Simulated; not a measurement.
The calculation's input:

```
crystal:
  lattice:
    - [0.0, 3.0998132175, 3.0998132175]
    - [3.0998132175, 0.0, 3.0998132175]
    - [3.0998132175, 3.0998132175, 0.0]
  atoms:
    - { symbol: Ga, position: [0.0, 0.0, 0.0] }
    - { symbol: Bi, position: [0.25, 0.25, 0.25] }
basis:
  ecutwfc: 420
kpoints:
  mp_grid: { grid: [12, 12, 12] }
hamiltonian:
  xc: pbe
scf:
  occupations: { method: gaussian, width: 0.1 }
output:
  forces: true
  stress: true
  eigenvalues: true
  write_density: true
  write_potential: true
  elf: true
  volumetric_format: npy
relax:
  adjacent_minimum: "off"
  f_tol: 0.01
  max_steps: 60
  cell: { stress_tol: 0.1 }
```

Command:

```sh
dft run input.yaml --threads 1 --pin off --max-ram 2560MiB --backend cpu --events-out ev --progress --plain --runs-dir out
```

Below, planes, directions and counts refer to the conventional cell (a = 6.45 Å, b = 6.45 Å, c = 6.45 Å, α = 90.00°, β = 90.00°, γ = 90.00°).

The fields are those of the relaxed geometry.

Space group F-43m; a cell that goes back to a database of computed crystals (as listed there, or changed since), not necessarily the ambient phase.

These are results of an electronic-structure code, DFT PBE, scalar-relativistic, plane waves, PAW, not measurements.

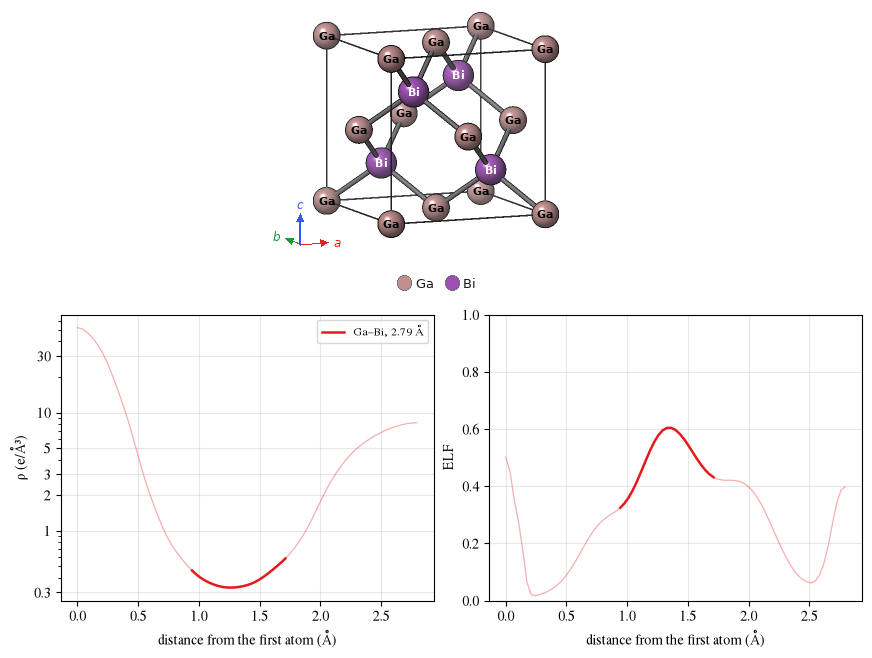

GaBi. Valence pseudo-density and electron localisation function along straight lines between neighbouring atoms. Thin, pale parts lie inside the atomic spheres. The structure is drawn too.

In a PAW calculation such maps are meaningful between the atoms, not at the nuclei.

Question: What can be read from the curves?

Answer: Ga–Bi (2.79 Å): ρ is about 0.35 e/Å³ halfway; the ELF peaks at about 0.60 between the atoms.

The PBE cell relaxation behind this (2 atoms in its input) needed 59 s (wall time) on one thread of Intel Xeon Platinum 8375C (Ice Lake), with a peak memory of 0.49 GiB. The host was shared, and the program was a development build.
